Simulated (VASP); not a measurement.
## Run report: Sb2S3, geometry relaxation (part 1 of 3)

The run: geometry relaxation of Sb2S3 (Pnma, 20 atoms in the cell). Method and program: Kohn-Sham DFT of a periodic cell, PBE with D3(BJ), VASP PAW PBE potentials, recommended (VASP 6.6.1).

The structure derives from an entry of the Crystallography Open Database. The run did not end well.

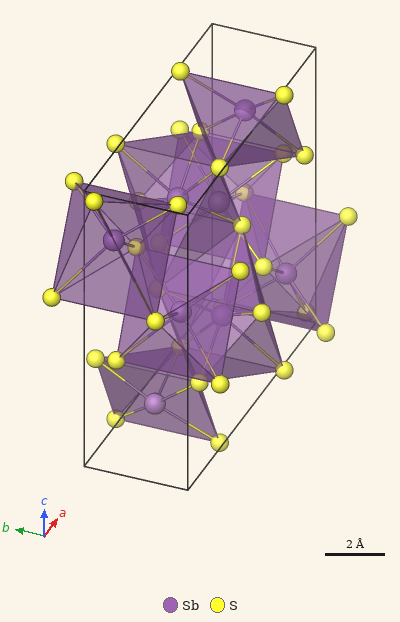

*The input geometry (polyhedral view of the cell of the calculation, seen at an oblique angle; polyhedra are completed across the faces of the cell).*

## Outcome

| quantity | value |
| --- | --- |
| outcome | stopped at the time limit |
| space group (tolerance 0.01 Å) | Pnma (62) |
| hardware | 4 threads of Intel Xeon @ 2.50GHz (Skylake/Cascade Lake), 176 GiB of memory available, shared host |
| wall time | 51 min |

The run was cut off by its time limit, so the output is incomplete.

## INCAR
```
SYSTEM = Sb2S3
  PREC = Accurate
  ENCUT = 600
  EDIFF = 1E-6
  ISMEAR = 0
  SIGMA = 0.03
  LREAL = .FALSE.
  LASPH = .TRUE.
  NELM = 80
  ALGO = Normal
  ISIF = 3
  LWAVE = .FALSE.
  LCHARG = .FALSE.
  GGA = PE
  IVDW = 12
  IBRION = 2
  NSW = 90
  EDIFFG = -0.01
  KPAR = 4
```

## KPOINTS
```
regular mesh
0
G
  4 8 4
  0 0 0
```

## POSCAR
```
Sb2S3
1.0
   11.3110000000      0.0000000000      0.0000000000
    0.0000000000      3.8389000000      0.0000000000
    0.0000000000      0.0000000000     11.2230000000
Sb S
8 12
Direct
    0.4706100000      0.2500000000      0.3259500000
    0.0293900000      0.7500000000      0.8259500000
    0.9706100000      0.2500000000      0.1740500000
    0.5293900000      0.7500000000      0.6740500000
    0.3505900000      0.7500000000      0.0360200000
    0.1494100000      0.2500000000      0.5360200000
    0.8505900000      0.7500000000      0.4639800000
    0.6494100000      0.2500000000      0.9639800000
    0.2921400000      0.2500000000      0.1918100000
    0.2078600000      0.7500000000      0.6918100000
    0.7921400000      0.2500000000      0.3081900000
    0.7078600000      0.7500000000      0.8081900000
    0.5498000000      0.7500000000      0.1230000000
    0.9502000000      0.2500000000      0.6230000000
    0.0498000000      0.7500000000      0.3770000000
    0.4502000000      0.2500000000      0.8770000000
    0.3751000000      0.7500000000      0.4389000000
    0.1249000000      0.2500000000      0.9389000000
    0.8751000000      0.7500000000      0.0611000000
    0.6249000000      0.2500000000      0.5611000000
```

Command:
```bash
cat potpaw_PBE.64/Sb/POTCAR potpaw_PBE.64/S/POTCAR > POTCAR
mpirun -np 4 vasp_std > vasp.out
```

## OSZICAR
```
N       E                     dE             d eps       ncg     rms          rms(c)
DAV:   1     0.810502358648E+03    0.81050E+03   -0.46707E+04  6030   0.157E+03
DAV:   2     0.104704478996E+02   -0.80003E+03   -0.77518E+03  7289   0.248E+02
DAV:   3    -0.878575854675E+02   -0.98328E+02   -0.96213E+02  7320   0.935E+01
DAV:   4    -0.915835724150E+02   -0.37260E+01   -0.36933E+01  7356   0.191E+01
DAV:   5    -0.917492913683E+02   -0.16572E+00   -0.16538E+00  7924   0.386E+00    0.210E+01
DAV:   6    -0.875224884696E+02    0.42268E+01   -0.12272E+01  7020   0.893E+00    0.156E+01
DAV:   7    -0.875764450743E+02   -0.53957E-01   -0.30941E+00  8204   0.433E+00    0.509E+00
DAV:   8    -0.875429149665E+02    0.33530E-01   -0.33957E-01  7436   0.168E+00    0.180E+00
DAV:   9    -0.875460035797E+02   -0.30886E-02   -0.39498E-02  7084   0.746E-01    0.414E-01
DAV:  10    -0.875464762452E+02   -0.47267E-03   -0.40649E-03  7308   0.209E-01    0.195E-01
DAV:  11    -0.875469858342E+02   -0.50959E-03   -0.80375E-04  7764   0.108E-01    0.811E-02
DAV:  12    -0.875470781243E+02   -0.92290E-04   -0.13770E-04  6964   0.423E-02    0.380E-02
DAV:  13    -0.875471390045E+02   -0.60880E-04   -0.57735E-05  7124   0.253E-02    0.158E-02
DAV:  14    -0.875471543072E+02   -0.15303E-04   -0.14593E-05  7004   0.122E-02    0.121E-02
DAV:  15    -0.875471583111E+02   -0.40039E-05   -0.45379E-06  6084   0.671E-03    0.375E-03
DAV:  16    -0.875471585024E+02   -0.19132E-06   -0.27256E-07  4452   0.205E-03
   1 F= -.94864966E+02 E0= -.94864966E+02  d E =-.948650E+02
       N       E                     dE             d eps       ncg     rms          rms(c)
DAV:   1    -0.875795628005E+02   -0.32404E-01   -0.31464E+00  6244   0.550E+00    0.140E+00
DAV:   2    -0.876004490722E+02   -0.20886E-01   -0.31555E-01  7532   0.178E+00    0.505E-01
DAV:   3    -0.875975138751E+02    0.29352E-02   -0.10227E-02  7702   0.365E-01    0.331E-01
DAV:   4    -0.875959785279E+02    0.15353E-02   -0.31305E-03  7372   0.178E-01    0.162E-01
DAV:   5    -0.875958627932E+02    0.11573E-03   -0.87427E-04  7689   0.918E-02    0.878E-02
DAV:   6    -0.875958675698E+02   -0.47767E-05   -0.79923E-05  8452   0.283E-02    0.618E-02
DAV:   7    -0.875958610797E+02    0.64901E-05   -0.25871E-05  6972   0.169E-02    0.266E-02
DAV:   8    -0.875958613051E+02   -0.22540E-06   -0.13136E-05  7124   0.105E-02    0.132E-02
DAV:   9    -0.875958614741E+02   -0.16897E-06   -0.91522E-07  4356   0.350E-03
   2 F= -.94917131E+02 E0= -.94917131E+02  d E =-.521657E-01
       N       E                     dE             d eps       ncg     rms          rms(c)
DAV:   1    -0.875960601032E+02   -0.19880E-03   -0.24626E-01  6317   0.153E+00    0.397E-01
DAV:   2    -0.875976668402E+02   -0.16067E-02   -0.24256E-02  7529   0.494E-01    0.131E-01
DAV:   3    -0.875974308552E+02    0.23599E-03   -0.77949E-04  7698   0.101E-01    0.844E-02
DAV:   4    -0.875973101577E+02    0.12070E-03   -0.24746E-04  7305   0.498E-02    0.382E-02
DAV:   5    -0.875973000224E+02    0.10135E-04   -0.60207E-05  7715   0.241E-02    0.243E-02
DAV:   6    -0.875972993620E+02    0.66041E-06   -0.42842E-06  6132   0.687E-03
   3 F= -.94919551E+02 E0= -.94919551E+02  d E =-.545852E-01
       N       E                     dE             d eps       ncg     rms          rms(c)
DAV:   1    -0.875802228023E+02    0.17077E-01   -0.37603E+00  6033   0.576E+00    0.202E+00
DAV:   2    -0.875207549062E+02    0.59468E-01   -0.27114E-01  7054   0.169E+00    0.925E-01
DAV:   3    -0.875048298668E+02    0.15925E-01   -0.43088E-02  6743   0.582E-01    0.396E-01
DAV:   4    -0.875019747743E+02    0.28551E-02   -0.42253E-03  7676   0.212E-01    0.222E-01
DAV:   5    -0.875014109925E+02    0.56378E-03   -0.10113E-03  6821   0.939E-02    0.144E-01
DAV:   6    -0.875013190471E+02    0.91945E-04   -0.16163E-04  7380   0.395E-02    0.745E-02
DAV:   7    -0.875013034668E+02    0.15580E-04   -0.94592E-05  7429   0.301E-02    0.214E-02
DAV:   8    -0.875013066969E+02   -0.32301E-05   -0.15803E-05  7148   0.130E-02    0.960E-03
DAV:   9    -0.875013057314E+02    0.96553E-06   -0.23746E-06  4248   0.541E-03
   4 F= -.94955778E+02 E0= -.94955778E+02  d E =-.362274E-01
       N       E                     dE             d eps       ncg     rms          rms(c)
DAV:   1    -0.874614264577E+02    0.39880E-01   -0.72156E-01  6066   0.253E+00    0.874E-01
DAV:   2    -0.874500417383E+02    0.11385E-01   -0.51844E-02  7051   0.742E-01    0.407E-01
DAV:   3    -0.874469678484E+02    0.30739E-02   -0.82132E-03  6783   0.255E-01    0.177E-01
DAV:   4    -0.874464187830E+02    0.54907E-03   -0.83028E-04  7660   0.940E-02    0.927E-02
DAV:   5    -0.874463255434E+02    0.93240E-04   -0.19302E-04  6829   0.411E-02    0.612E-02
DAV:   6    -0.874463149938E+02    0.10550E-04   -0.28090E-05  7452   0.165E-02    0.334E-02
DAV:   7    -0.874463164678E+02   -0.14740E-05   -0.17944E-05  7254   0.133E-02    0.940E-03
```

## Parts of OUTCAR
```
SYSTEM = Sb2S3
   PREC = Accurate
   ENCUT = 600
   EDIFF = 1E-6
   ISMEAR = 0
   LREAL = .FALSE.
   LASPH = .TRUE.
   NELM = 80
   ISIF = 3
   GGA = PE
   IVDW = 12
   IBRION = 2
   NSW = 90
   EDIFFG = -0.01
 IVDW          = 12
 VDW_S6        =  1.00000000  s6, scaling of the dipole-dipole dispersion
 VDW_S8        =  0.78750002  s8, scaling of the dipole-quadrupole dispersion
 VDW_A1        =  0.42890000  a1, scaling of the critical radii
 VDW_A2        =  4.44070005  a2, offset of the critical radii
 VDW_RADIUS    = 50.20216178  two-body interaction cutoff (in Angstroms)
 VDW_CNRADIUS  = 21.16708996  CN, coordination number cutoff (in Angstroms)

 ion  position               nearest neighbor table
   1  0.471  0.250  0.326-   9 2.52  17 2.54  17 2.54  13 3.11  13 3.11  20 3.16
   2  0.029  0.750  0.826-  10 2.52  18 2.54  18 2.54  14 3.11  14 3.11  19 3.16
   3  0.971  0.250  0.174-  11 2.52  19 2.54  19 2.54  15 3.11  15 3.11  18 3.16
   4  0.529  0.750  0.674-  12 2.52  20 2.54  20 2.54  16 3.11  16 3.11  17 3.16
   5  0.351  0.750  0.036-  13 2.46   9 2.68   9 2.68  16 2.85  16 2.85
   6  0.149  0.250  0.536-  14 2.46  10 2.68  10 2.68  15 2.85  15 2.85
   7  0.851  0.750  0.464-  15 2.46  11 2.68  11 2.68  14 2.85  14 2.85
   8  0.649  0.250  0.964-  16 2.46  12 2.68  12 2.68  13 2.85  13 2.85
   9  0.292  0.250  0.192-   1 2.52   5 2.68   5 2.68
  10  0.208  0.750  0.692-   2 2.52   6 2.68   6 2.68
  11  0.792  0.250  0.308-   3 2.52   7 2.68   7 2.68
  12  0.708  0.750  0.808-   4 2.52   8 2.68   8 2.68
  13  0.550  0.750  0.123-   5 2.46   8 2.85   8 2.85   1 3.11   1 3.11
  14  0.950  0.250  0.623-   6 2.46   7 2.85   7 2.85   2 3.11   2 3.11
  15  0.050  0.750  0.377-   7 2.46   6 2.85   6 2.85   3 3.11   3 3.11
  16  0.450  0.250  0.877-   8 2.46   5 2.85   5 2.85   4 3.11   4 3.11
  17  0.375  0.750  0.439-   1 2.54   1 2.54   4 3.16
  18  0.125  0.250  0.939-   2 2.54   2 2.54   3 3.16
  19  0.875  0.750  0.061-   3 2.54   3 2.54   2 3.16
  20  0.625  0.250  0.561-   4 2.54   4 2.54   1 3.16

  LATTYP: Found a simple orthorhombic cell.
 ALAT       =     3.8389000000
 B/A-ratio  =     2.9234937091
 C/A-ratio  =     2.9464169424

  Lattice vectors:

 A1 = (   0.0000000000,   3.8389000000,   0.0000000000)
 A2 = (   0.0000000000,   0.0000000000,  11.2230000000)
 A3 = (  11.3110000000,   0.0000000000,   0.0000000000)

Analysis of symmetry for initial positions (statically):
=====================================================================
 Subroutine PRICEL returns:
 Original cell was already a primitive cell.

 Routine SETGRP: Setting up the symmetry group for a
 simple orthorhombic supercell.

 Subroutine GETGRP returns: Found  8 space group operations
 (whereof  2 operations were pure point group operations)
 out of a pool of  8 trial point group operations.

The static configuration has the point symmetry S_2 .
 The point group associated with its full space group is D_2h.

Analysis of symmetry for dynamics (positions and initial velocities):
=====================================================================
 Subroutine PRICEL returns:
 Original cell was already a primitive cell.

 Routine SETGRP: Setting up the symmetry group for a
 simple orthorhombic supercell.

 Subroutine GETGRP returns: Found  8 space group operations
 (whereof  2 operations were pure point group operations)
 out of a pool of  8 trial point group operations.

The dynamic configuration has the point symmetry S_2 .
 The point group associated with its full space group is D_2h.

 Subroutine INISYM returns: Found  8 space group operations
 (whereof  2 operations are pure point group operations),
 and found     1 'primitive' translations

----------------------------------------------------------------------------------------

                                     Primitive cell

  volume of cell :     487.3228

  direct lattice vectors                    reciprocal lattice vectors
    11.311000000  0.000000000  0.000000000     0.088409513  0.000000000  0.000000000
     0.000000000  3.838900000  0.000000000     0.000000000  0.260491287  0.000000000
     0.000000000  0.000000000 11.223000000     0.000000000  0.000000000  0.089102735

  length of vectors
    11.311000000  3.838900000 11.223000000     0.088409513  0.260491287  0.089102735

  position of ions in fractional coordinates (direct lattice)
     0.470610000  0.250000000  0.325950000
     0.029390000  0.750000000  0.825950000
     0.970610000  0.250000000  0.174050000
     0.529390000  0.750000000  0.674050000
     0.350590000  0.750000000  0.036020000
     0.149410000  0.250000000  0.536020000
     0.850590000  0.750000000  0.463980000
     0.649410000  0.250000000  0.963980000
     0.292140000  0.250000000  0.191810000
     0.207860000  0.750000000  0.691810000
     0.792140000  0.250000000  0.308190000
     0.707860000  0.750000000  0.808190000
     0.549800000  0.750000000  0.123000000
     0.950200000  0.250000000  0.623000000
     0.049800000  0.750000000  0.377000000
     0.450200000  0.250000000  0.877000000
     0.375100000  0.750000000  0.438900000
     0.124900000  0.250000000  0.938900000
     0.875100000  0.750000000  0.061100000
     0.624900000  0.250000000  0.561100000

  ion indices of the primitive-cell ions
   primitive index   ion index
                 1           1
                 2           2
                 3           3
                 4           4
                 5           5
                 6           6
                 7           7
                 8           8
                 9           9
                10          10
                11          11
                12          12
                13          13
                14          14
                15          15
                16          16
                17          17
                18          18
                19          19
                20          20

----------------------------------------------------------------------------------------

 KPOINTS: regular mesh

Automatic generation of k-mesh.
 Grid dimensions read from file:
 generate k-points for:    4    8    4

 Generating k-lattice:

  Cartesian coordinates                     Fractional coordinates (reciprocal lattice)
     0.022102378  0.000000000  0.000000000     0.250000000  0.000000000  0.000000000
     0.000000000  0.032561411  0.000000000     0.000000000  0.125000000  0.000000000
     0.000000000  0.000000000  0.022275684     0.000000000  0.000000000  0.250000000

  Length of vectors
     0.022102378  0.032561411  0.022275684

  Shift w.r.t. Gamma in fractional coordinates (k-lattice)
     0.000000000  0.000000000  0.000000000

 Subroutine IBZKPT returns following result:
 ===========================================

 Found     45 irreducible k-points:

 Following reciprocal coordinates:
            Coordinates               Weight
  0.000000  0.000000  0.000000      1.000000
  0.250000  0.000000  0.000000      2.000000
  0.500000  0.000000  0.000000      1.000000
  0.000000  0.125000  0.000000      2.000000
  0.250000  0.125000  0.000000      4.000000
  0.500000  0.125000  0.000000      2.000000
  0.000000  0.250000  0.000000      2.000000
  0.250000  0.250000  0.000000      4.000000
  0.500000  0.250000  0.000000      2.000000
  0.000000  0.375000  0.000000      2.000000
  0.250000  0.375000  0.000000      4.000000
  0.500000  0.375000  0.000000      2.000000
  0.000000  0.500000  0.000000      1.000000
  0.250000  0.500000  0.000000      2.000000
  0.500000  0.500000  0.000000      1.000000
  0.000000  0.000000  0.250000      2.000000
  0.250000  0.000000  0.250000      4.000000
  0.500000  0.000000  0.250000      2.000000
  0.000000  0.125000  0.250000      4.000000
  0.250000  0.125000  0.250000      8.000000
  0.500000  0.125000  0.250000      4.000000
  0.000000  0.250000  0.250000      4.000000
  0.250000  0.250000  0.250000      8.000000
  0.500000  0.250000  0.250000      4.000000
 [... further k-points ...]
```
